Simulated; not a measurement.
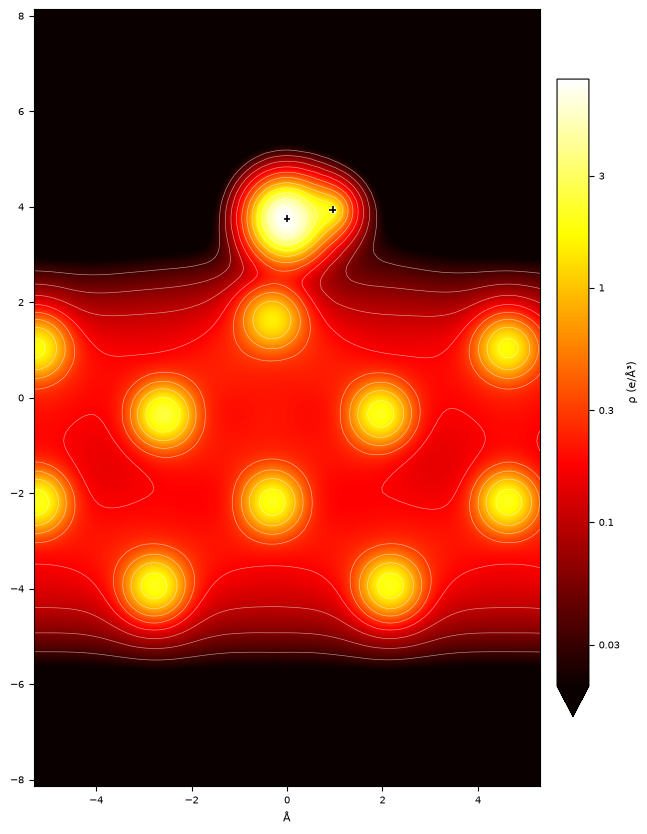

The valence electron density on a plane through atoms (crosses mark nuclei in the plane).

Method: DFT PBE+D3(BJ), scalar-relativistic, plane waves, PAW.

Candidates:
A. Zr2H2CS4O (slab), a = 7.27 Å, b = 7.27 Å, c = 24.95 Å, α = 90.00°, β = 90.00°, γ = 120.00°. 
B. Hf16H2O (slab), a = 7.01 Å, b = 7.01 Å, c = 23.26 Å, α = 90.00°, β = 90.00°, γ = 90.00°. Relaxed with some atoms held in place (force components of up to 1.5 eV/Å remain on those).
C. ZrS2 (slab), a = 7.27 Å, b = 7.27 Å, c = 24.95 Å, α = 90.00°, β = 90.00°, γ = 120.00°. 

Question: Which system is this?

Answer: Candidate B: Hf16H2O on the (11̄0) plane of the calculation cell, a cut from vacuum to vacuum, which holds O and H. O–H (0.98 Å): the density is about 3.7 e/Å³ at the midpoint.

Timing: 3 timed runs behind this (inputs of 12 to 20 atoms) needed 17 s to 26 min of wall time each, on 2 to 4 threads of AMD EPYC 9R45 (Zen 5) or Intel Xeon Platinum 8175M (Skylake/Cascade Lake). The hosts were shared, and the program was a development build.
